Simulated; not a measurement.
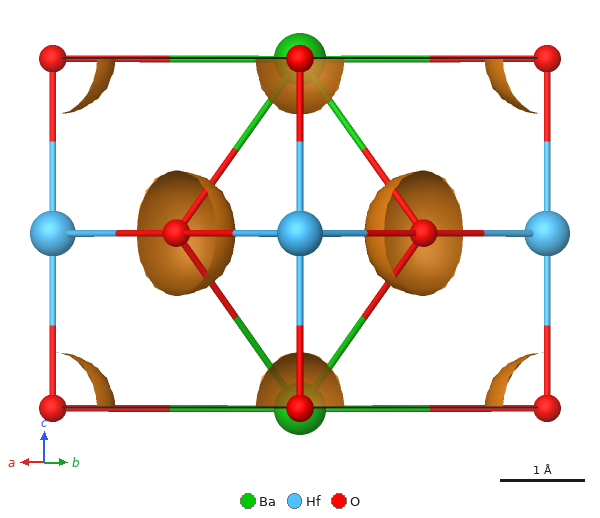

Figure. BaHfO3. Density of the Kohn–Sham states from −0.6 to 0.0 eV about the valence-band maximum (the top of the valence band), scaled to one electron a cell: orange surface at 0.05 1/Å³, in the conventional cell seen along [110].

Space group P4mm; the calculation finds a residual pressure of about 4 GPa at this fixed cell. The cell comes from a database of computed structures, not from a measurement.

Method: DFT PBE, scalar-relativistic, plane waves, PAW.

The plotted fields are those of the smooth pseudo-waves, so they aren't physical inside the PAW spheres.

Which atoms and orbitals make up these states?

Answer. Projected on a minimal set of atomic orbitals (Löwdin), they are O 2p (over 95 %).
- In space (atomic cells sized by Bader volumes) the density divides as O about 95 %, Ba little and Hf little.
- It nearly vanishes midway along the shortest Ba–O contact.
- Little of the density lies between the atoms' surroundings.

Timing: of two timed runs behind this (inputs of 5 atoms), the shorter needed 5.5 s of wall time and the longer 20 s, on 2 threads of Arm Neoverse V2. The hosts were shared, so the times are rough. The program was a development build.
